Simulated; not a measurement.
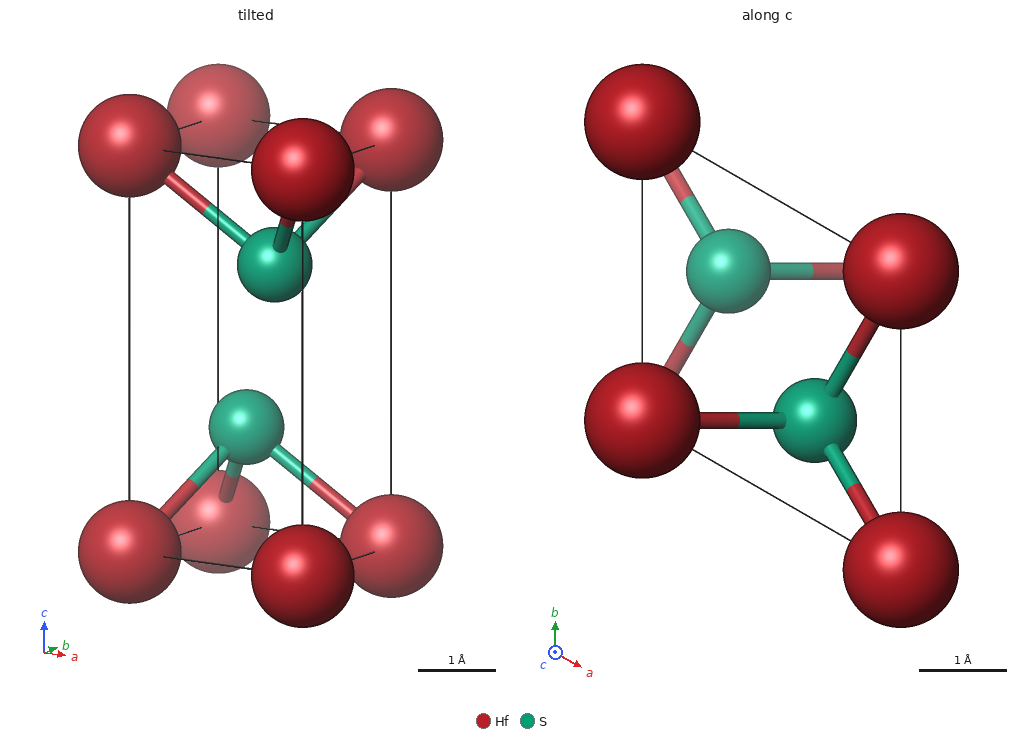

Ball-and-stick representation of a periodic structure, projected slightly off an axis and along the c axis. Atoms at the boundary of the conventional unit cell (the box) are drawn once for each face, edge or corner they touch. Cell: a = 3.463 Å, b = 3.463 Å, c = 5.324 Å, α = 90.00°, β = 90.00°, γ = 120.00°.

- The solid is HfS₂.
- It belongs to space group P-3m1 (No. 164) and has a primitive hexagonal lattice.
- This arrangement goes by the name cadmium iodide (CdI₂, 1T) type.
- Cell content 1 Hf, 2 S; Z = 1.
- The neighbours of Hf are six S in an octahedral arrangement at about 2.5 Å. S sits among three Hf in a trigonal pyramidal arrangement at about 2.5 Å. Not all metal-metal contacts are counted.
- The bonds build HfS2 layers parallel to (001).

Provenance: a structure listed in the Materials Project. The cell was then strained or its atoms displaced on purpose. The program was used for an electronic-structure calculation on it.

Run time: the PBEsol phonon run behind this took 3.9 min of wall time on one thread of Intel Xeon at 2.7 GHz, with a peak memory of 1.5 GiB. The host was shared with other jobs. The program was a development build.
